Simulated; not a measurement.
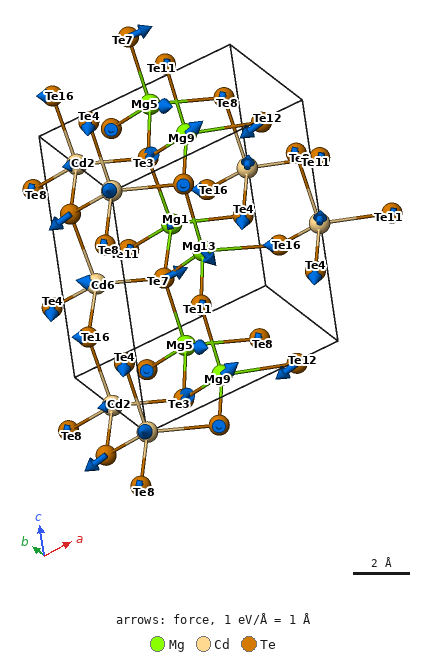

Starting geometry of crystalline MgCdTe2 (built on the database structure type) with the computed forces as blue arrows. A ball-and-stick model of the cell of the calculation, reduced to other axes, seen slightly off an axis. Lengths and directions refer to the drawn axes.

Case: shaken.

Method: DFT, PBEsol, plane waves, PAW.

Input
```yaml
crystal:
  lattice:
    - [4.7719337654, 2.4642369165, 14.6596519671]
    - [-4.2159770174, 2.4294069827, 14.4948590839]
    - [0.1239073832, -2.7543530872, 7.3432319023]
  atoms:
    - { symbol: Mg, position: [0.2539278722, 0.2491655952, 0.4881747832] }
    - { symbol: Cd, position: [0.4989212021, 0.4965413592, 1.0012817071] }
    - { symbol: Te, position: [0.4529669702, 0.4184734424, 0.8814171322] }
    - { symbol: Te, position: [0.1922212775, 0.1875766521, 0.3601843742] }
    - { symbol: Mg, position: [0.2427489234, 0.7591129985, 0.5063703389] }
    - { symbol: Cd, position: [0.5089583608, 0.9909817854, 0.9859313578] }
    - { symbol: Te, position: [0.4286084584, 0.9393566584, 0.8894339936] }
    - { symbol: Te, position: [0.1809897267, 0.6877268865, 0.3871126456] }
    - { symbol: Mg, position: [0.7568597413, 0.2430386274, 0.5151930906] }
    - { symbol: Cd, position: [1.0030473594, 0.4880599767, 1.0234629145] }
    - { symbol: Te, position: [0.9394702655, 0.4343419624, 0.8768239809] }
    - { symbol: Te, position: [0.693121199, 0.1895773088, 0.3542482331] }
    - { symbol: Mg, position: [0.7537964167, 0.7611431223, 0.487854664] }
    - { symbol: Cd, position: [0.9915365524, 1.0084458499, 0.9944485659] }
    - { symbol: Te, position: [0.9479684233, 0.9295496665, 0.869566259] }
    - { symbol: Te, position: [0.6816301231, 0.68800146, 0.378837939] }
kpoints:
  mp_grid: { grid: [2, 2, 4] }
hamiltonian:
  xc: pbesol
scf:
  occupations: { method: fermi_dirac, width: 0.05 }
relax:
  f_tol: 0.01
  cell: {}
  max_steps: 120
output:
  write_density: true
  write_potential: true
  elf: true
  volumetric_format: npy
```

Q: Is this structure relaxed? If not, where do the atoms go?

A: It isn't relaxed: the largest force vector, on Mg5, is 1.24 eV/Å. The final displacements follow the starting forces only in part (cosine between the two patterns 0.81). The energy falls by 38.9 meV per atom in 3 accepted moves (4 points after the start). Largest force component: 1.1 eV/Å at the start, 0.0019 eV/Å at the end. Pressure: 1.92 GPa at the start and 0.00 GPa at the end. The SCF was repeated once at an unchanged geometry on a basis and grid sized afresh for the cell, which shifted the energy by 0.1 meV per atom at most. Te3 moves most relative to the cell: 0.15 Å roughly along [1 3 0]. Largest moves by element: Te 0.15 Å, Mg 0.14 Å, Cd 0.12 Å. Cell: a 7.844 → 7.880 Å (+0.5 %), b 8.989 → 9.177 Å (+2.1 %), c 9.109 → 9.177 Å (+0.7 %), α 60.9° → 60.0°, β 70.5° → 73.1°, γ 88.2° → 90.0°. Volume +3.7 %. Some distances before and after: Mg5–Te15 2.592 → 2.790 Å, Te3–Mg5 2.964 → 2.789 Å, Cd6–Te7 2.641 → 2.809 Å, Te12–Cd14 2.654 → 2.815 Å. Among the angles between lasting bonds that change: Te7–Mg13–Te15 118.1° → 110.7°, Cd6–Te7–Mg13 101.9° → 108.2°, Te7–Mg1–Te11 104.4° → 110.6°. The space group (tolerance 0.01 Å) goes from P1 (No. 1) to R3m (No. 160). Cost: 47 s on 1 × NVIDIA H100 80GB HBM3 with 2 threads of AMD EPYC 7R13 Processor (Zen 3), on a shared host, peak memory 1.4 GiB.
